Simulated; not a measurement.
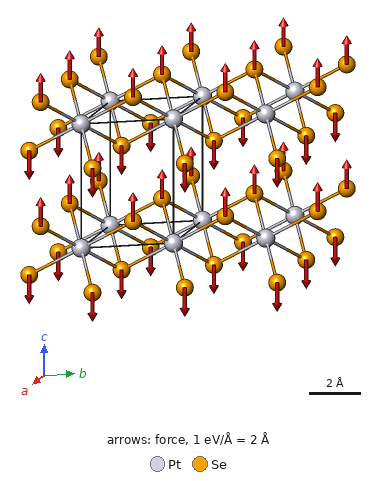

Starting geometry of crystalline PtSe₂ (set up in P-3m1) (coarse preliminary run) with the computed forces as red arrows. A ball-and-stick model of the cell of the calculation, repeated 1 × 2 × 1 with one cell outlined, seen slightly off an axis.

These are results of an electronic-structure code, DFT PBE+D3(BJ), scalar-relativistic, plane waves, PAW, not measurements. Set-up: plane-wave cutoff 420 eV; k-point mesh 6 × 6 × 4; occupations gaussian; smearing width 0.1 eV; no spin polarisation; cell and atoms relaxed; force threshold 0.05 eV/Å; at most 80 steps.

What follows when this structure is relaxed?

Answer. It isn't relaxed: the largest force vector, on Se atoms, is 0.60 eV/Å. The atoms end up moving mostly along the starting forces (cosine between the two patterns 1.00). After 3 accepted moves (4 points after the start) the energy has fallen by 16.6 meV per atom. The largest force component goes from 0.6 to 0.0069 eV/Å. The pressure goes from 3.49 to −0.03 GPa. At 1 point the geometry stayed and the basis and grid were re-selected for the new cell (energy shift of 0.1 meV per atom at most each time). The largest moves relative to the cell, 0.070 Å, are those of Se atoms. Pt stays in place. The drawn cell changes as follows: a = b 3.724 → 3.764 Å (+1.1 %), c 5.062 → 4.865 Å (−3.9 %); the volume changes by −1.8 %. Some distances before and after: Pt–Se 2.495 → 2.526 Å. The space group stays P-3m1 (No. 164).

Run time: a run of the PBE+D3(BJ) cell relaxation behind this (3 atoms in its input) took 11 s of wall time on one thread of AMD EPYC 7R43 (Zen 3). Launch command: `dft run input.yaml --threads 1 --pin off --max-ram 2560MiB --backend cpu --events-out ev --progress --plain --runs-dir out`. The host was shared, so the time is rough. The program was a development build.
